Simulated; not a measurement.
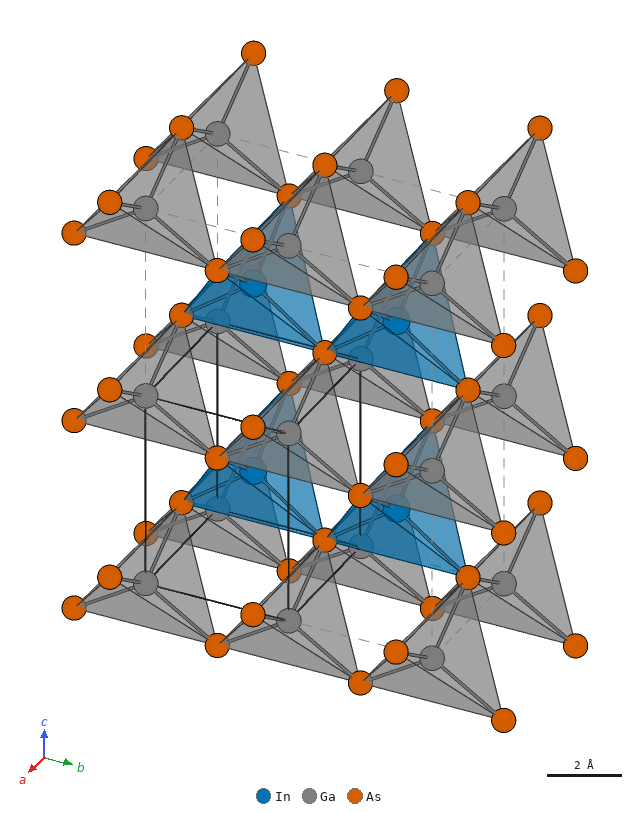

Polyhedral representation of a periodic structure, projected from a general direction. The structure is repeated 1×2×2 times; solid lines mark one conventional unit cell. A few atoms beyond the faces are included. Cell: a = 4.352 Å, b = 4.352 Å, c = 5.962 Å, α = 90.00°, β = 90.00°, γ = 90.00°.

What does the picture show?

- This is InGaAs2.
- The structure has P-4m2 (No. 115) symmetry and a primitive tetragonal lattice.
- Atoms per cell: 4 (1 In, 1 Ga, 2 As).
- The polyhedra are GaAs4 tetrahedra and InAs4 tetrahedra; they share corners.
- Each In atom has four As in a tetrahedral arrangement at about 2.7 Å around it. Ga is coordinated by four As in a distorted tetrahedral arrangement at about 2.6 Å. Each As atom has two In and two Ga in a tetrahedral arrangement (about 2.7 Å to In, 2.6 Å to Ga) around it.
- The bonds build a three-dimensional framework.

Starting structure: a structure listed in the Materials Project. The cell was then strained or its atoms displaced on purpose. It went into a calculation with the program.

At this level of theory the cell isn't at rest (stretched, at -5 GPa), so its distances can differ from those at equilibrium, the more so the softer the solid.

Cost: the r2SCAN single point behind this (4 atoms in its input) took 74 s of wall time on one thread of Intel Xeon at 2.5 GHz (Skylake/Cascade Lake), with a peak memory of 0.65 GiB. Command: `dft run input.yaml --threads 1 --pin off --max-ram 2560MiB --backend cpu --events-out ev --progress --plain --runs-dir out`. The host was shared, and the program was a development build.
